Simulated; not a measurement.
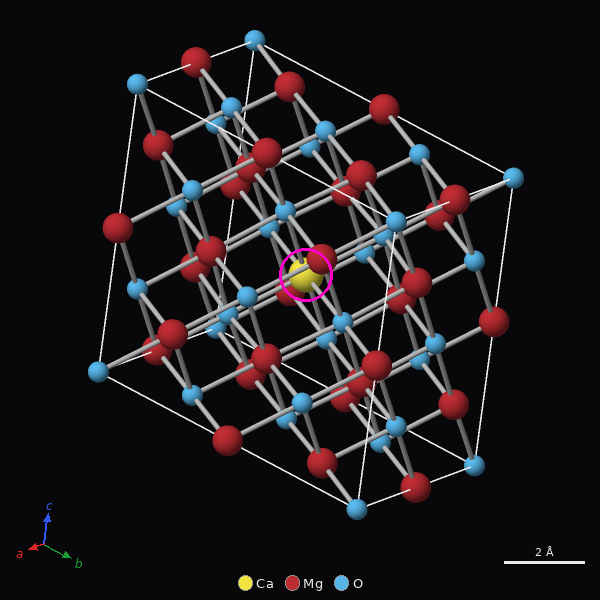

Figure: ball-and-stick view slightly off an axis. The frame is the supercell; atoms at its boundary are shown with their periodic copies. The host is MgO, in a cell of 32 sites, and the cell is neutral. A ring marks the defect's site.

**Find the defect and describe its site.**

Calcium on a magnesium site (a substitutional impurity). It is bonded to six O in an octahedral arrangement at about 2.2 Å.

The atoms were relaxed in the host's cell with DFT PBE, scalar-relativistic, plane waves, PAW.

The PBE relaxation behind this (32 atoms in its input) took 7.4 s of wall time on 8 threads of Arm Neoverse V1, with a peak memory of 0.78 GiB. The machine was shared, so the time is rough. The program was a development build.
